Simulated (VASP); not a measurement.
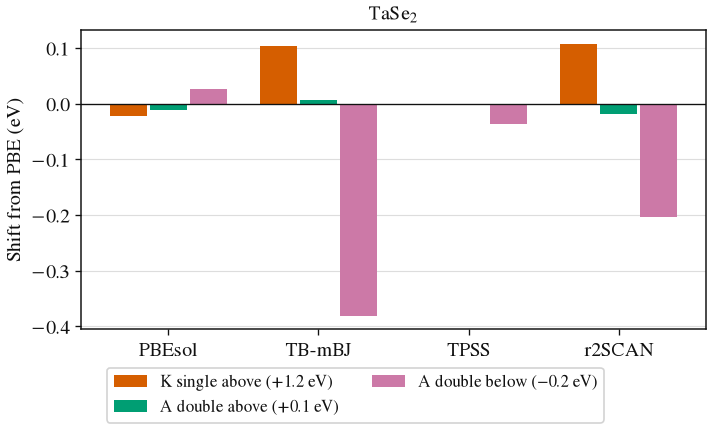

Levels near the Fermi level of CdI2-type TaSe2, space group P-3m1 (No. 164), 3 atoms in the cell (a = 3.510 Å, c = 6.600 Å (hexagonal axes)), a metal, by five methods on one cell, as shifts from PBE. Each level is counted from the Fermi level of its run and named by k point, degeneracy (spin aside) and side; the legend gives its PBE energy.

### Which method departs most from PBE, and how?

TB-mBJ: it moves K single above by +0.10 eV, A double above by +0.01 eV and A double below by −0.38 eV.

| method | K single above (eV) | A double above (eV) | A double below (eV) |
| --- | --- | --- | --- |
| PBE | 1.24 | 0.15 | −0.21 |
| PBEsol | 1.22 | 0.14 | −0.18 |
| TB-mBJ | 1.34 | 0.15 | −0.59 |
| TPSS | 1.24 | 0.15 | −0.25 |
| r2SCAN | 1.35 | 0.13 | −0.41 |

Settings. PBE: VASP PAW PBE potentials, release 64 (Ta_pv, Se), 9×9×4 k mesh, 520 eV cutoff, Gaussian smearing of 0.015 eV (VASP 6.6.1). PBEsol: VASP PAW PBE potentials, release 64 (Ta_pv, Se), 9×9×4 k mesh, 520 eV cutoff, Fermi-Dirac smearing of 0.05 eV (VASP 6.6.1). TB-mBJ: VASP PAW PBE potentials, release 64 (Ta_pv, Se), 9×9×4 k mesh, 520 eV cutoff, Fermi-Dirac smearing of 0.05 eV (VASP 6.6.1). TPSS: VASP PAW PBE potentials, release 64 (Ta_pv, Se), 9×9×4 k mesh, 520 eV cutoff, Fermi-Dirac smearing of 0.05 eV (VASP 6.6.1). r2SCAN: VASP PAW PBE potentials, release 64 (Ta_pv, Se), 9×9×4 k mesh, 520 eV cutoff, Fermi-Dirac smearing of 0.05 eV (VASP 6.6.1). No run carries moments or holds spin-orbit coupling.

Spin-orbit coupling is left out, which matters for Ta and Se. The cell is a database's computed one. PBE, PBEsol, TB-mBJ and TPSS: an odd number of electrons without spin polarisation forces a metal. PBEsol, TB-mBJ, TPSS and r2SCAN: the PAW data sets were made with another functional. TB-mBJ: this is a model potential built to give gaps, with no total energy. The meshes or smearings differ, which moves the Fermi levels by some hundredths of an eV or more.

Cost: 5 timed runs behind this (inputs of 3 atoms) needed 44 s to 7.2 min of wall time each (median 5.8 min), on one MPI rank of various Intel Xeon processors. For example: PBE single point, 44 s; PBEsol band structure, 65 s; TB-mBJ band structure, 5.8 min; TPSS band structure, 7.2 min. Launch command of the longest: `mpirun -np 1 vasp_std > vasp.out`. Each time covers all that its run computed. The hosts were shared with other jobs, which can slow a run.
